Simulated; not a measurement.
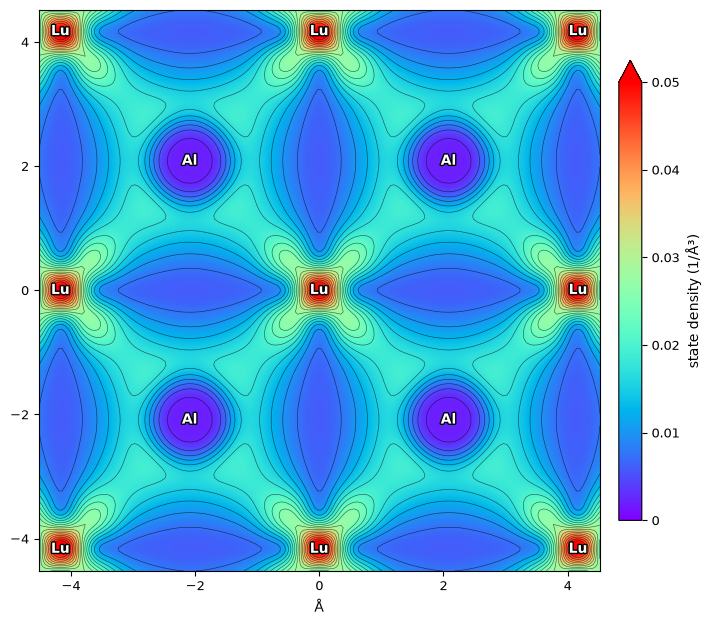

The picture shows: LuAl$_{3}$. Density of the Kohn–Sham states from −1.2 to 0.0 eV about the Fermi level (the filled states just under the Fermi level), scaled to one electron a cell: a map on the (010) plane of the conventional cell.

Space group Pm-3m. The cell comes from a database of computed structures, not from a measurement.

All numbers below come from DFT PBE, scalar-relativistic, plane waves, PAW.

Core electrons are frozen (PAW), so the fields are smoothed inside the atomic spheres.

Q: Which atoms and orbitals make up these states?

A: Projected on a minimal set of atomic orbitals (Löwdin), they are Al 3p (50 %) and Lu 5d (45 %). In space (atomic cells sized by Bader volumes) the density divides as Al about 70 % and Lu about 30 %.

Of two timed runs behind this (inputs of 4 atoms), the shorter took 7.7 s of wall time and the longer 28 s, on one thread of Arm Neoverse N1. The hosts were shared, and the program was a development build.
